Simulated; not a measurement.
W

Input file:

```
crystal:
  lattice:
    - [-1.4231041611, 1.4231041611, 2.0122692838]
    - [1.4231041611, -1.4231041611, 2.0122692838]
    - [1.4231041611, 1.4231041611, -2.0122692838]
  atoms:
    - { symbol: W, position: [0.0, 0.0, 0.0] }
basis:
  ecutwfc: 500
kpoints:
  mp_grid: { grid: [24, 24, 24] }
hamiltonian:
  xc: r2scan
scf:
  occupations: { method: gaussian, width: 0.15 }
output:
  forces: true
  stress: true
  eigenvalues: true
  write_density: true
  write_potential: true
  elf: true
  volumetric_format: npy
```

Launched as:

```sh
dft run input.yaml --threads 1 --pin off --max-ram 2560MiB --backend cpu --events-out ev --progress --plain --runs-dir out
```

Below, planes, directions and counts refer to the conventional cell (a = 4.03 Å, b = 4.03 Å, c = 4.02 Å, α = 90.00°, β = 90.00°, γ = 90.00°).

Space group Fm-3m (the run itself found I4/mmm).

All numbers below come from DFT r2SCAN, scalar-relativistic, plane waves, PAW.

### Predict the valence pseudo-density and electron localisation function between the atoms.

W–W (2.85 Å): ρ at the midpoint is about 0.35 e/Å³; the ELF is about 0.35 at the midpoint.

### Metal or insulator at this level of theory?

It is gapless in this calculation (a metal or semimetal).

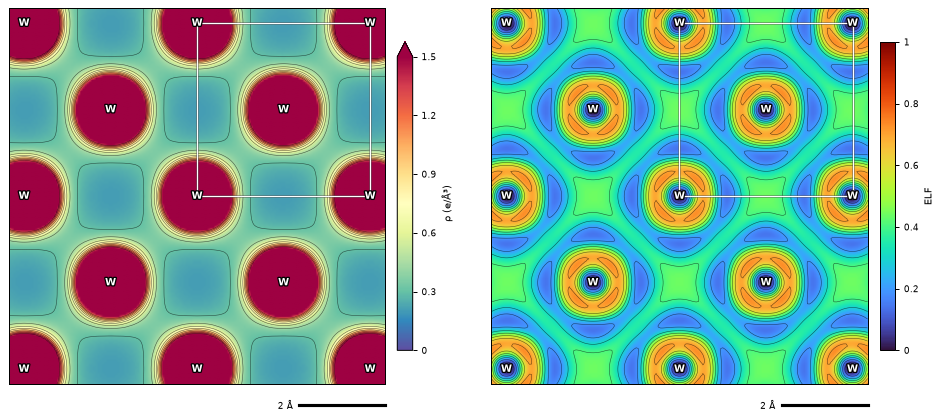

Computed valence pseudo-density and electron localisation function on the (100) plane of the conventional cell, in this order. 

Core electrons are frozen (PAW), and the valence fields are smoothed inside the atomic spheres.

Run time: the r2SCAN single point behind this took 35 s of wall time on one thread of Arm Neoverse V1, with a peak memory of 0.54 GiB. The host was shared, so the time is rough. The program was a development build.
